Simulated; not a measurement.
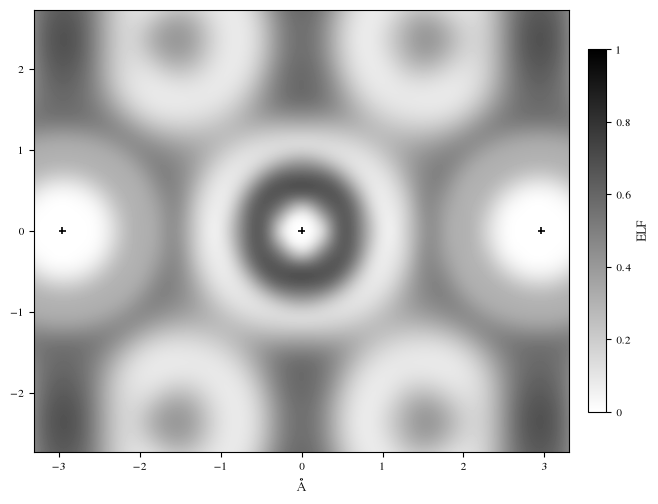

The ELF on a plane through atoms (crosses mark nuclei in the plane).

Method: DFT PBE, scalar-relativistic, plane waves, PAW.

Candidates:
A. Ti3Sn, a = 5.92 Å, b = 5.92 Å, c = 4.76 Å, α = 90.00°, β = 90.00°, γ = 120.00°. Space group P6₃/mmc; a cell that goes back to a database of computed crystals (as listed there, or changed since), not necessarily the ambient phase; computed without spin polarisation.
B. ZnF2, a = 4.65 Å, b = 4.74 Å, c = 3.15 Å, α = 90.00°, β = 90.00°, γ = 90.00°. Space group Pnnm; a generated structure, not necessarily the stable one; computed pressure about 5 GPa in this cell.
C. LaZnSbO, a = 4.25 Å, b = 4.25 Å, c = 9.65 Å, α = 90.00°, β = 90.00°, γ = 90.00°. Space group P4/nmm; a cell that goes back to a database of computed crystals (as listed there, or changed since), not necessarily the ambient phase.

Q: Which system is this?

A: Candidate A: Ti3Sn on the (010) plane of the conventional cell, which holds Ti and Sn. Ti–Sn (2.96 Å): the ELF is about 0.35 at the midpoint.

Time and hardware: 3 timed runs behind this (PBE cell relaxation; inputs of 6 to 8 atoms) needed 68 s to 2.5 min of wall time each, on 2 to 4 threads of AMD EPYC (Zen 3). The hosts were shared, so the times are rough. The program was a development build.
